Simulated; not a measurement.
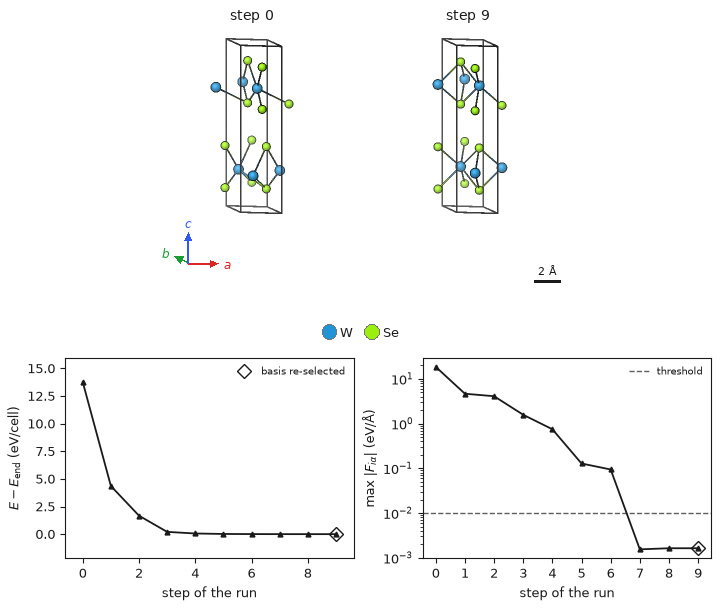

First and last geometry of a relaxation of crystalline WSe$_{2}$ (set up in P1), with the history of the run. The picture is a ball-and-stick view of the cell of the calculation, seen slightly off an axis.

Case: all Se atoms moved 0.8 Å in one direction; relaxed back.

The calculation used DFT PBEsol, scalar-relativistic, plane waves, PAW.

Input file:
```yaml
crystal:
  lattice:
    - [3.2711504118, 0.0, 0.0]
    - [-1.6355752059, 2.8328993562, 0.0]
    - [0.0, 0.0, 13.2206672084]
  atoms:
    - { symbol: W, position: [0.1854917237, 0.6650430471, 0.2325694763] }
    - { symbol: W, position: [0.518825057, 0.3317097137, 0.7325694763] }
    - { symbol: Se, position: [0.4072541382, 0.6674784765, 0.6321014244] }
    - { symbol: Se, position: [0.7405874715, 0.3341451431, 0.1321014244] }
    - { symbol: Se, position: [0.4072541382, 0.6674784765, 0.8853290992] }
    - { symbol: Se, position: [0.7405874715, 0.3341451431, 0.3853290992] }
basis:
  ecutwfc: 420
kpoints:
  mp_grid: { grid: [12, 12, 2] }
hamiltonian:
  xc: pbesol
scf:
  occupations: { method: gaussian, width: 0.05 }
output:
  forces: true
  stress: true
  eigenvalues: true
relax:
  adjacent_minimum: "off"
  f_tol: 0.01
  max_steps: 80
  cell: { stress_tol: 0.1 }
```

Command:
```bash
dft run input.yaml --threads 2 --pin off --max-ram 5120MiB --backend cpu --events-out ev --progress --plain --runs-dir out
```

### Read the history and describe the run.

It converged. The energy falls by 13.763 eV per cell of the calculation in 8 accepted moves (9 points after the start). The largest force component goes from 19 to 0.0016 eV/Å. The pressure goes from 41.08 to 0.00 GPa. At 1 point the geometry stayed and the basis and grid were re-selected for the new cell (energy shift of less than 0.05 meV per cell of the calculation at most each time). The largest moves, 0.53 Å, are those of W1 and W2. W1 goes in a general direction near +a. Largest moves by element: W 0.53 Å, Se 0.27 Å. The lattice vectors keep their values. Some distances before and after: W2–Se5 3.246 → 2.524 Å, W1–Se6 3.242 → 2.524 Å, W1–Se4 1.865 → 2.524 Å, W2–Se3 2.868 → 2.524 Å. New bonds form, among them: W1–Se6 (3.24 → 2.52 Å), W2–Se5 (3.25 → 2.52 Å). Among the angles between lasting bonds that change: Se3–W2–Se5 163.9° → 136.1°, Se3–W2–Se5 109.8° → 136.0°, Se3–W2–Se5 102.0° → 83.1°. Within 0.06 Å the space group is Cc at the start and P6_3/mmc at the end; at a tighter tolerance small leftover displacements or strains of the cell lower it. The run took 7.8 min on 2 threads of Arm Neoverse V2 (shared host), peak memory 0.93 GiB.

Limits of the set-up: layers or molecules are held without a dispersion correction, so any spacing between them is unreliable.
